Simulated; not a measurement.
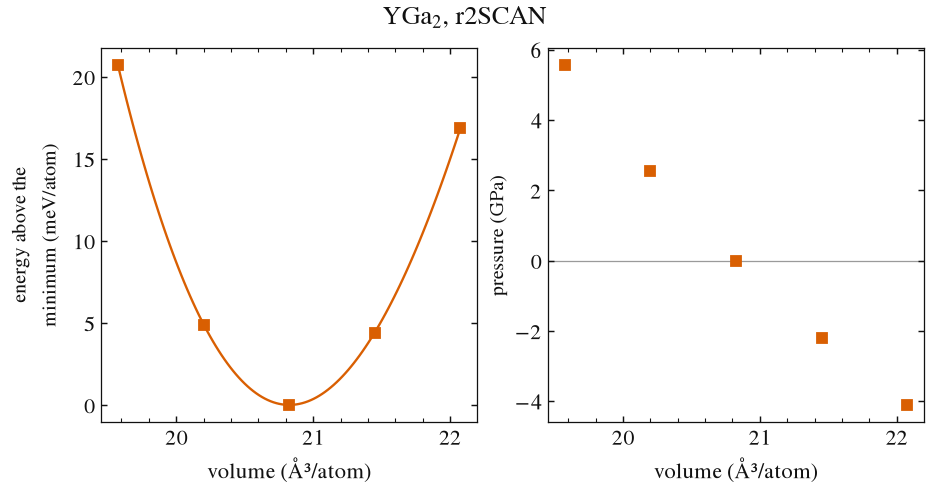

The picture above shows the energy above the minimum and pressure against volume for YGa₂, space group P6/mmm (No. 191).

Cell as given: a = 4.173 Å, b = 4.173 Å, c = 4.142 Å, α = 90.00°, β = 90.00°, γ = 120.00°; 3 atoms.

Method: third-order Birch-Murnaghan fit to density functional energies at scaled volumes of the given relaxed cell, shape and atoms relaxed at each volume (as far as symmetry leaves them free); energies count from the fitted minimum; plane waves with PAW datasets, Γ-centred k mesh. Level: r2SCAN, no spin polarisation.

wave cutoff 500 eV; k mesh 12×12×10; occupations Gaussian; smearing width 0.1 eV.

How stiff is the solid, and where is its volume at rest?

Answer. A third-order Birch–Murnaghan fit gives V0 = 20.83 Å³/atom, B0 = 79.5 GPa and B′ = 4.0.

Read off the course of the pressure.

Answer. It falls from 5.56 GPa at volume 19.575 Å³/atom to −4.11 GPa at 22.074 Å³/atom, and changes sign near 20.82 Å³/atom.

Is there a gap?

Answer. No, the levels on the k mesh show a metal at every point.

Wall times with 3 atoms in the input, where recorded: r2SCAN fixed-volume relaxation (4 runs), 80 s to 2 min each; r2SCAN cell relaxation, 2.4 min. They ran on one thread (processor not recorded). Each time covers all that its run computed. The program was a development build.
